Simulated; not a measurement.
LiW12S24 (cell with a defect)

```xyz
37
Lattice="0.0000 -10.9456 0.0000 9.4792 5.4728 0.0000 0.0000 0.0000 16.9395" Properties=species:S:1:pos:R:3 pbc="T T T"
W     1.5712   -6.4123   16.8654
W     9.4746    1.8111   16.8663
W     3.1450   -3.6493   16.8654
W     1.5879   -0.9316   16.8678
W     9.4750   -3.6452   16.8678
W     6.3136   -3.6596   16.8663
W     4.7205   -0.9208   16.8654
W     3.1564    1.8130   16.8663
W     7.8990   -0.9392   16.8654
W     6.3259    1.8236   16.8654
W     4.7499   -6.3931   16.8654
W     7.8822    4.5406   16.8678
S     3.1643   -7.3098   15.2904
S     1.5704   -4.5802   15.2906
S     4.7314   -4.5646   15.2904
S     3.1538   -1.8354   15.2821
S     1.5686    0.8960   15.2916
S     7.9017   -4.5767   15.2918
S     6.3062   -1.8371   15.2902
S     4.7392    0.9080   15.2906
S     9.4747   -1.8378   15.2819
S     7.9000    0.8924   15.2904
S     6.3163    3.6374   15.2819
S     9.4748    3.6442   15.2914
S     3.1654   -7.3023    1.5015
S     1.5764   -4.5849    1.5012
S     4.7243   -4.5675    1.5015
S     3.1605   -1.8393    1.5110
S     1.5783    0.9016    1.5129
S     7.8921   -4.5713    1.5127
S     6.3052   -1.8296    1.5015
S     4.7462    0.9053    1.5013
S     9.4747   -1.8299    1.5112
S     7.8940    0.8877    1.5013
S     6.3096    3.6335    1.5112
S     9.4749    3.6331    1.5129
Li    9.4740    5.4615    3.0674
```

The program warned that a starting moment wasn't kept; spin-polarised.

Method: DFT PBE+D3(BJ), scalar-relativistic, plane waves, PAW.

Core electrons are frozen (PAW), and the valence fields are smoothed inside the atomic spheres.

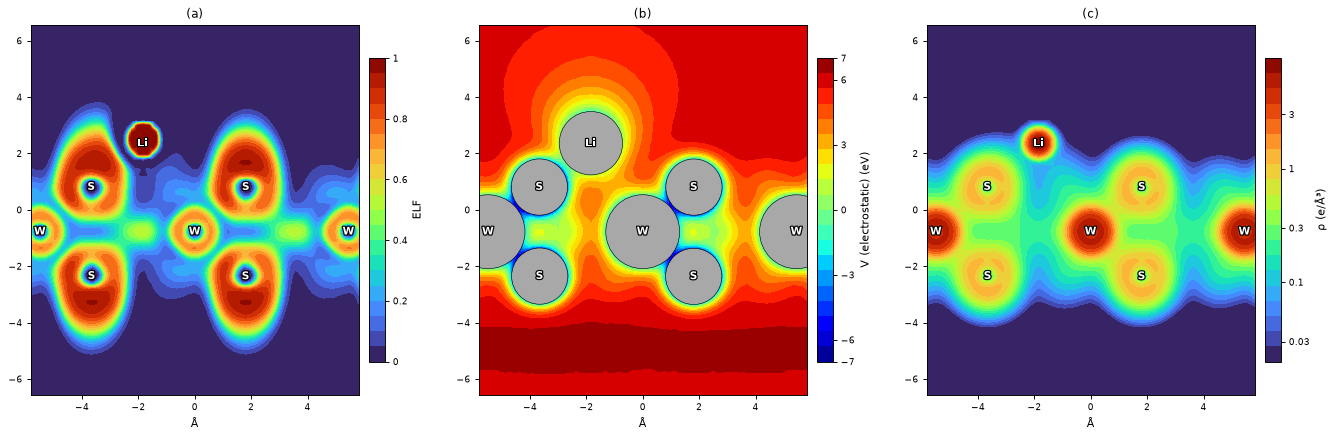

Figure 1. (a) electron localisation function; (b) electrostatic potential (local pseudopotential plus Hartree) felt by an electron; (c) valence charge density (pseudo) on the (11̄0) plane of the calculation cell, a cut from vacuum to vacuum. Grey discs cover the atomic cores in the potential map.

Question: What do the fields say about this system?

Answer: The plane passes through W, S and Li nuclei.
Li–S (2.40 Å): ρ is about 0.31 e/Å³ halfway; the ELF peaks at about 0.90 in the valence shell of S, 0.9 Å from its nucleus, and is about 0.80 at the midpoint.
W–S (2.40 Å): ρ is about 0.63 e/Å³ halfway; the ELF peaks at about 0.85 in the valence shell of S, 0.8 Å from its nucleus, and is about 0.50 at the midpoint.
The density dies away to nearly zero in the vacuum.
The features right at W and Li lie inside the PAW spheres, where the map follows smoothed inner orbitals and isn't to be read closely.

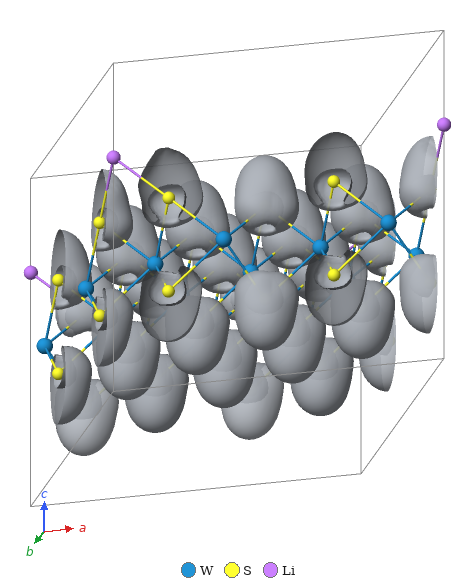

Figure 2. Isosurface of the ELF at 0.75 (grey), seen at an oblique angle. Core shells and regions of very low density are left out. Sticks mark near contacts.

Question: Identify the bonds, lone pairs and shells in this picture.

Answer: At this value the surface marks out 24 regions wrapped around S (the valence shell of each), counted in one cell of 37 atoms. Counts are for one cell; the picture repeats the cell along the surface.

Question: Metal or insulator at this level of theory?

Answer: It has no gap at the Fermi level at this level of theory.

Timing: the PBE+D3(BJ) relaxation behind this (37 atoms in its input) took 20 min of wall time on 4 threads of AMD EPYC 9R45 (Zen 5), with a peak memory of 8.4 GiB. The command was `dft run input.yaml --threads 4 --pin off --max-ram 10240MiB --backend cpu --events-out ev --progress --plain --runs-dir out`. The host was shared with other jobs. The program was a development build.
